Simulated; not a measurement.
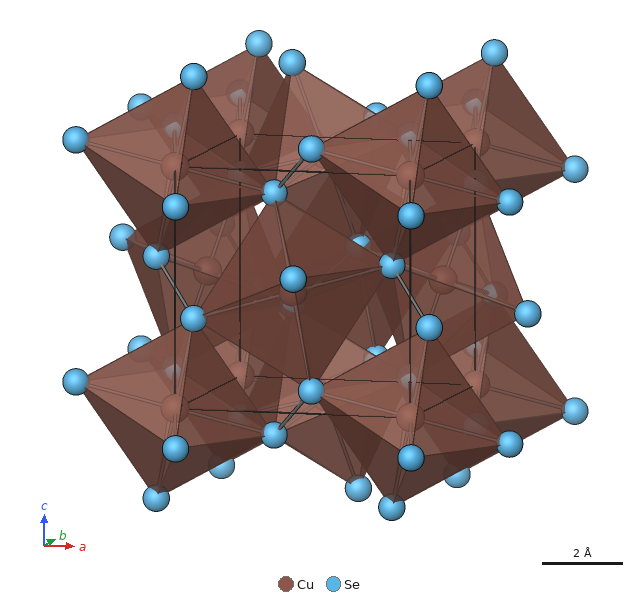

An orthographic polyhedral view of the structure, slightly off an axis. The edges of the conventional unit cell are marked. A few atoms beyond the faces are included.

The composition is CuSe2.

> Name the structure type.

Pyrite.

> Describe the coordination of Se.

Three Cu and one Se in a distorted tetrahedral arrangement (about 2.6 Å to Cu, 2.3 Å to Se).

> Does the bonding give isolated units, chains, sheets or a framework?

The bonds build a three-dimensional framework.

> What polyhedra appear, and what do they share?

The polyhedra are CuSe6 octahedra; they share corners.

Provenance: a structure listed in the Materials Project. The picture shows the end point of a geometry optimisation with DFT r2SCAN, scalar-relativistic, plane waves, PAW.

The r2SCAN cell relaxation behind this (12 atoms in its input) took 77 s of wall time on 4 threads of Arm Neoverse V1, with a peak memory of 1.7 GiB. The host was shared, so the time is rough. The program was a development build.
